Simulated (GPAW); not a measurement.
# SiS2 (I-42d) in GPAW: reference runs

Reference runs on SiS2: the cell as given.

All numbers are computed with GPAW 26.7.0; they aren't measurements. Logs are shortened: lines on timing, memory, paths and dates and some standing lists are left out, and cuts for length are marked. The log counts tension as positive stress, the text compression.

**1. The crystal as given**

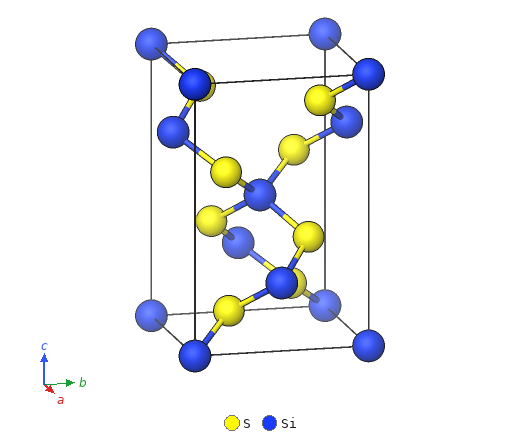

The structure, seen slightly off an axis (sulfur yellow, silicon blue).

The cell comes from a database or a generator and needn't be the stable form of this composition.

**2. Single point, PBE**

run.py

```python
from ase import Atoms
from ase.dft.bandgap import bandgap
from ase.io import write
from ase.units import GPa
from gpaw import GPAW, PW

atoms = Atoms(['S', 'S', 'S', 'S', 'Si', 'Si'],
              cell=[[-2.7796146958, 2.7796146958, 4.3369798791],
                    [2.7796146958, -2.7796146958, 4.3369798791],
                    [2.7796146958, 2.7796146958, -4.3369798791]],
              scaled_positions=[[0.65798887, 0.625, 0.53298887],
                                [0.375, 0.90798887, 0.03298887],
                                [0.875, 0.34201113, 0.96701113],
                                [0.09201113, 0.125, 0.46701113],
                                [0.0, 0.0, 0.0],
                                [0.75, 0.25, 0.5]],
              pbc=True)

calc = GPAW(mode=PW(600),
            xc='PBE',
            kpts={'size': (7, 7, 7), 'gamma': True},
            occupations={'name': 'fermi-dirac', 'width': 0.05},
            nbands=30,
            convergence={'density': 1e-05, 'energy': 1e-05},
            maxiter=150,
            txt='gpaw.txt')
atoms.calc = calc
energy = atoms.get_potential_energy()
forces = atoms.get_forces()
stress = atoms.get_stress()
calc.write('gs.gpw')
write('result.traj', atoms)
print(f'Energy: {energy:.6f} eV')
print('Forces (eV/A):')
print(forces.round(4))
print('Stress (GPa):', (stress / GPa).round(3))
print('Fermi level:', round(calc.get_fermi_level(), 4), 'eV')
print(f'Gap: {bandgap(calc)[0]:.4f} eV, direct: {bandgap(calc, direct=True)[0]:.4f} eV')
```

Potentials or basis: GPAW PAW data sets (gpaw-data 1.2.1), pw.

On the command line:

```bash
$ OMP_NUM_THREADS=1 python run.py
```

gpaw.txt:

```text
__  _  _
 | _ |_)|_||  |
 |__||  | ||/\| - 26.7.0

Input parameters:
  mode=PW(ecut=600.0),
  convergence={'density': 1e-05, 'energy': 1e-05},
  kpts=MonkhorstPack(size=(7, 7, 7), gamma=True),
  maxiter=150,
  nbands=30,
  occupations=Occupations(name='fermi-dirac', width=0.05),
  xc=XC(name='PBE')

Diagonalizing LCAO Hamiltonian
Converting LCAO to pw mode

           S
             S
          Si  S

        Si
            S

Atoms  # Å, Bohr magnetons
|   | symbol |         x |         y |         z |    initial magnetic moments |
|---|--------|-----------|-----------|-----------|-----------------------------|
| 0 |      S |  1.389807 |  1.573200 |  3.252735 | ( 0.0000,  0.0000,  0.0000) |
| 1 |      S |  1.573200 | -1.389807 |  5.421225 | ( 0.0000,  0.0000,  0.0000) |
| 2 |      S |  1.206415 |  4.169422 |  1.084245 | ( 0.0000,  0.0000,  0.0000) |
| 3 |      S |  1.389807 |  1.206415 | -1.084245 | ( 0.0000,  0.0000,  0.0000) |
| 4 |     Si |  0.000000 |  0.000000 |  0.000000 | ( 0.0000,  0.0000,  0.0000) |
| 5 |     Si | -0.000000 |  2.779615 |  2.168490 | ( 0.0000,  0.0000,  0.0000) |

Unit cell  # Å
| periodic |         x |         y |         z |  lengths |     angles |
|----------|-----------|-----------|-----------|----------|------------|
|      yes | -2.779615 |  2.779615 |  4.336980 | 5.853367 | 123.297647 |
|      yes |  2.779615 | -2.779615 |  4.336980 | 5.853367 | 123.297647 |
|      yes |  2.779615 |  2.779615 | -4.336980 | 5.853367 |  84.377312 |

Number of symmetries: 4
Symmetry operations  # r_c * U_cc + t_c -> r_c
|   | kind |            matrix            |
|---|------|------------------------------|
| 0 |  E   |  1, 0, 0,  0, 1, 0,  0, 0, 1 |
| 1 |  C2  |  0, 1, 0,  1, 0, 0, -1,-1,-1 |
| 2 |  S4  |  0, 0, 1, -1,-1,-1,  0, 1, 0 |
| 3 |  S4  | -1,-1,-1,  0, 0, 1,  1, 0, 0 |

BZ-sampling:
  Number of BZ points: 343
  Number of IBZ points: 52

  Monkhorst-Pack size: [7, 7, 7]
  Monkhorst-Pack shift: [0, 0, 0]

K-points  # in reciprocal-cell coordinates
|     |                                coordinates |     weight |
|-----|--------------------------------------------|------------|
|   0 | (  0.00000000,   0.00000000,   0.00000000) | 0.00291545 |
|   1 | (  0.14285714,  -0.14285714,   0.00000000) | 0.01166181 |
|   2 | (  0.14285714,  -0.14285714,   0.14285714) | 0.01166181 |
|   3 | (  0.14285714,   0.00000000,   0.00000000) | 0.02332362 |
|   4 | (  0.14285714,   0.14285714,  -0.14285714) | 0.00583090 |
|   5 | (  0.28571429,  -0.28571429,  -0.14285714) | 0.01166181 |
|   6 | (  0.28571429,  -0.28571429,   0.00000000) | 0.01166181 |
|   7 | (  0.28571429,  -0.28571429,   0.14285714) | 0.01166181 |
|   8 | (  0.28571429,  -0.28571429,   0.28571429) | 0.01166181 |
|   9 | (  0.28571429,  -0.14285714,  -0.14285714) | 0.02332362 |
| ... |                                            |            |
|  51 | (  0.42857143,   0.42857143,   0.42857143) | 0.02332362 |

Plane wave coefficients: 4521
Cutoff: 600.0 eV

Spin-components: 1 (collinear spins)
Bands:           30
Projectors:      30
Spin-degeneracy: 2
Datatype:        complex128

Density:
  Valence electrons: 32.0
  Components: 1
  Grid points: [35 35 35]
  Charge: 0.0  # |e|

Potential:
  Grid points: [35 35 35]

species:
  S:
    name:    Sulfur
    Z:       16.0
    valence: 6
    core:    10
    charge:  0.0  # [|e|]
    compensation charges:
      type: gauss
      rc: 0.24  # [Å]
      lmax: 2
    cutoffs:
      filter: 1.77  # [Å]
      core: 1.66  # [Å]
    projectors
    | kind |    occ | energy [eV] | rcut [Å] |
    |------|--------|-------------|----------|
    |   3s |  2.000 |     -17.254 |    0.974 |
    |   3p |  4.000 |      -7.008 |    0.979 |
    |    s |        |       9.957 |    0.974 |
    |    p |        |      20.203 |    0.979 |
    |    d |        |       0.000 |    0.900 |

    Using partial waves for S as LCAO basis

  Si:
    name:    Silicon
    Z:       14.0
    valence: 4
    core:    10
    charge:  0.0  # [|e|]
    compensation charges:
      type: gauss
      rc: 0.33  # [Å]
      lmax: 2
    cutoffs:
      filter: 1.86  # [Å]
      core: 2.06  # [Å]
    projectors
    | kind |    occ | energy [eV] | rcut [Å] |
    |------|--------|-------------|----------|
    |   3s |  2.000 |     -10.812 |    1.058 |
    |   3p |  2.000 |      -4.081 |    1.058 |
    |    s |        |      16.399 |    1.058 |
    |    p |        |      23.130 |    1.058 |
    |    d |        |       0.000 |    1.058 |

    Using partial waves for Si as LCAO basis

Reference energy: -59203.168091  # eV

eigensolver:
  PPCG
  Converge bands: occupied
  niter=2

density mixing:
  MSR1-Mixer
  Pratt-step length: 0.05
  Maximum mixing coefficient: 0.75
  Old densities: 10
  SVD Regularization: 0.005
  Good broyden scale: 1.0
  Trust region scale: 1.0
  Backstep threshold: 4.0
  History deletion threshold: 6.0
  Fourier metric: weight=20.0, sigma=0.015

occupation numbers:
  Fermi-Dirac:
    width: 0.0500  # eV

poisson solver:
  ecut: 4800.0  # eV

xc functional:
  name: PBE with 2 nearest neighbor stencil

convergence criteria:
- Maximum integral of absolute [dens]ity change: 1e-05 electrons / valence electron
- Maximum [total energy] change in last 3 cyles: 1e-05 eV / valence electron
- Maximum integral of absolute [eigenst]ate change: 4e-08 eV^2 / valence electron
maximum number of iterations: 150

SCF iterations
|iter     | |      energy | eigst |  dens |
|---------|-|-------------|-------|-------|
|iter:   1| |  -31.332387 | +0.16 |       |
|iter:   2| |  -31.283188 | -1.62 | -0.95 |
|iter:   3| |  -30.973938 | -1.48 | -0.98 |
|iter:   4| |  -30.850203 | -2.11 | -1.41 |
|iter:   5| |  -30.846915 | -3.42 | -1.86 |
|iter:   6| |  -30.847513 | -4.14 | -2.17 |
|iter:   7| |  -30.847592 | -5.27 | -2.90 |
|iter:   8| |  -30.847593c| -6.84 | -3.79 |
|iter:   9| |  -30.847594c| -7.80c| -4.24 |
|iter:  10| |  -30.847594c| -8.26c| -4.95 |
|iter:  11| |  -30.847594c| -8.82c| -5.56c|

Converged in 11 steps
Energy contributions relative to reference atoms: (reference = -59203.168091)

Energy contributions:
  Kinetic:          39.394602
  Coulomb:         -37.153810
  Zero:              0.306568
  External:          0.000000
  Xc:              -33.394954
  Entropy:          -0.000000
  Spinorbit:         0.000000
  ----------------------------
  Free energy:     -30.847594
  Extrapolated:    -30.847594

dipole moment: (-4.944203, -7.074868, -9.376563)  # |e|*Ang

Fermi level: 4.765
Eigenvalues  # (at kpt = [0.000, 0.000, 0.000])
| band index |      eig [eV] | occ [0-2] |
|------------|---------------|-----------|
|          0 |       -11.345 |     2.000 |
|        ... |               |           |
|          8 |        -1.160 |     2.000 |
|          9 |        -0.353 |     2.000 |
|         10 |         1.159 |     2.000 |
|         11 |         1.515 |     2.000 |
|         12 |         1.515 |     2.000 |
|         13 |         2.350 |     2.000 |
[... 8 lines left out ...]
|         22 |        10.365 |     0.000 |
|         23 |        10.365 |     0.000 |
|        ... |               |           |
|         29 |        13.618 |     0.000 |

Gap: 3.234 eV
Transition (v -> c):
  (s=0, k=27, n=15, [0.43, -0.29, 0.29]) -> (s=0, k=0, n=16, [0.00, 0.00, 0.00])
Direct/indirect transitions are different
Direct gap: 3.342 eV
Transition at: (s=0, k=0, n=15, [0.00, 0.00, 0.00])

Forces  # eV/Ang
|        x |        y |        z |
|----------|----------|----------|
|  0.00002 | -0.31177 |  0.00001 |  # S    0
| -0.31177 | -0.00002 | -0.00001 |  # S    1
|  0.31177 |  0.00002 | -0.00001 |  # S    2
| -0.00002 |  0.31177 |  0.00001 |  # S    3
|  0.00000 |  0.00000 |  0.00000 |  # Si   4
|  0.00000 |  0.00000 |  0.00000 |  # Si   5

Stress tensor  # eV/Ang^3
|         x |         y |         z |
|-----------|-----------|-----------|
| -0.016880 |  0.000000 | -0.000000 |
|  0.000000 | -0.016880 | -0.000000 |
| -0.000000 | -0.000000 | -0.012838 |

# Writing to gs.gpw (mode='')
```

Run time: 3.1 min. Hardware: 1 thread of Arm Neoverse V1, shared host; peak memory 0.36 GiB.

Results:

| Quantity | Value |
| --- | --- |
| Free energy | -30.8476 eV |
| Pressure | 2.5 GPa |
| Largest force | 0.312 eV/Å |
| Band gap on the k mesh | 3.23 eV, indirect (least direct gap 3.34 eV) |

Forces in eV/Å, atoms in the order of the input:
```
S    0.000 -0.312  0.000
S   -0.312  0.000  0.000
S    0.312  0.000  0.000
S    0.000  0.312  0.000
Si   0.000  0.000  0.000
Si   0.000  0.000  0.000
```

Stress tensor (GPa, compression positive):
```
2.70 0.00 0.00
0.00 2.70 0.00
0.00 0.00 2.06
```

Levels at points of the mesh, in eV from the valence-band top:
| k point | band 14 | band 15 | band 16 | band 17 | band 18 | band 19 |
| --- | --- | --- | --- | --- | --- | --- |
| (0.00, 0.00, 0.00) | -0.46 | -0.46 | -0.11 | 3.23 | 4.24 | 4.46 |

Caveat: an odd mesh through Γ misses points on the zone boundary, where band edges often lie.
